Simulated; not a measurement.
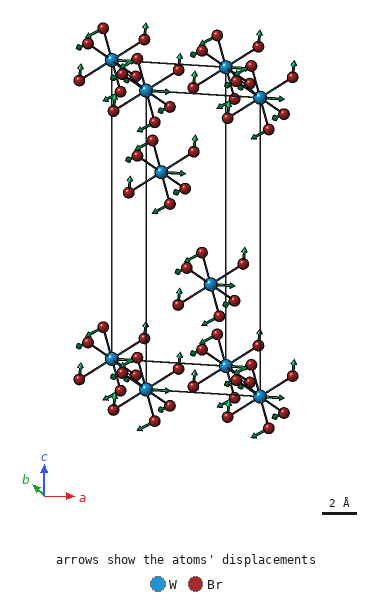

One vibrational mode of solid WBr6 at the zone centre. Displacements are drawn as green arrows; their common scale and sign are arbitrary. The picture is a ball-and-stick view of the conventional cell (3 times the calculation's cell), seen slightly off an axis. Lengths and directions refer to the drawn axes.

Computed with DFT PBE, scalar-relativistic, plane waves, PAW. Set-up: plane-wave cutoff 420 eV; k-point mesh 6 × 6 × 6; occupations fixed; no spin polarisation.

Frequencies are those without the non-analytic (LO–TO) term.

**What mode is this, and where does it lie in the spectrum?**

This is the E_u mode (doubly degenerate; one member of the set is drawn) at 13.5 meV, optical level 5 of 12, counted from below, infrared-active by symmetry. It mainly bends the Br–W bonds; the kinetic energy is shared as Br 61 %, W 39 %. Its infrared intensity is 2.5 (D/Å)²/amu for the set.

The PBE phonon run behind this took 18 min on one thread of Intel Xeon 6975P-C (Granite Rapids), with a peak memory of 2.2 GiB. The host was shared, so the time is rough. The program was a development build.
